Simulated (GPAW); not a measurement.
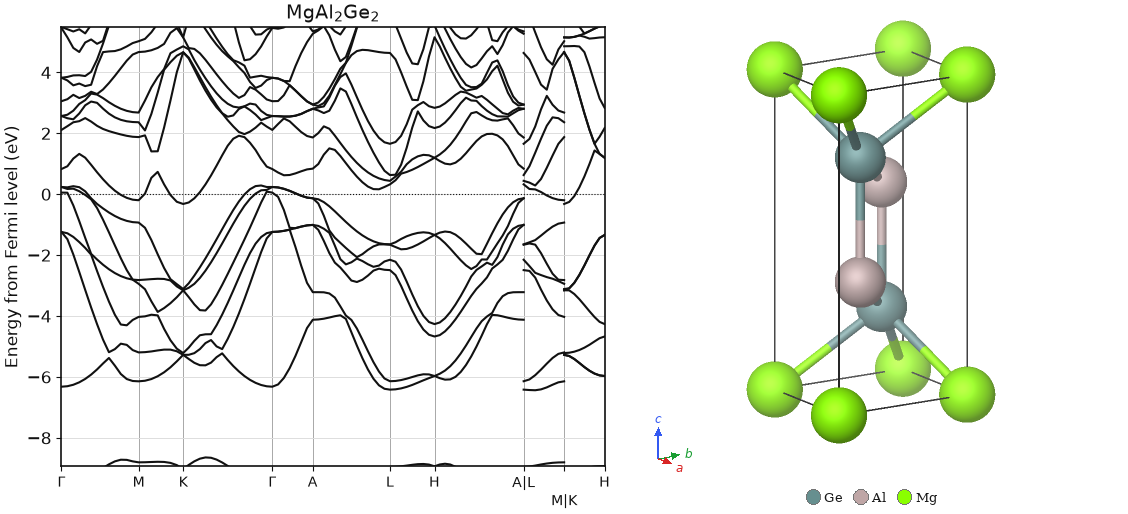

Band structure, beside the structure. Energies are counted from the Fermi level.

System: MgAl$_{2}$Ge$_{2}$, space group P-3m1 (No. 164), 5 atoms in the cell.

Space group P-3m1 (No. 164). a = 4.094 Å, b = 4.094 Å, c = 6.754 Å, α = 90.00°, β = 90.00°, γ = 120.00°
```json
{"atom": "Ge", "site": "2d", "symmetry": "3m.", "x": "0.3333", "y": "0.6667", "z": "0.2430"}
{"atom": "Al", "site": "2d", "symmetry": "3m.", "x": "0.3333", "y": "0.6667", "z": "0.6324"}
{"atom": "Mg", "site": "1a", "symmetry": "-3m.", "x": "0.0000", "y": "0.0000", "z": "0.0000"}
```

Method: PBEsol, PAW data sets generated in the run's folder for this functional, no spin polarisation, no spin-orbit coupling, 6×6×3 k mesh, 800 eV cutoff, Fermi-Dirac smearing of 0.05 eV (GPAW).

**Metal, semiconductor or insulator?**

A metal: bands cross the Fermi level along this path.

**Which levels at K lie nearest to the Fermi level?**

At K the nearest levels lie 0.32 eV below and 4.66 eV above the Fermi level.

A semilocal functional can make such a compound a metal by letting its bands overlap. The k mesh is thin for a metal, so its Fermi level is uncertain. The cell comes from a database of computed structures, and whether it is the stable form of this composition wasn't checked. Bands are joined in order of energy, so crossings between the computed points show as kinks or gaps.

The PBEsol band structure behind this (5 atoms in its input) took 3.3 min of wall time on one thread of Arm Neoverse V2. The host was shared with other jobs, which can slow a run.
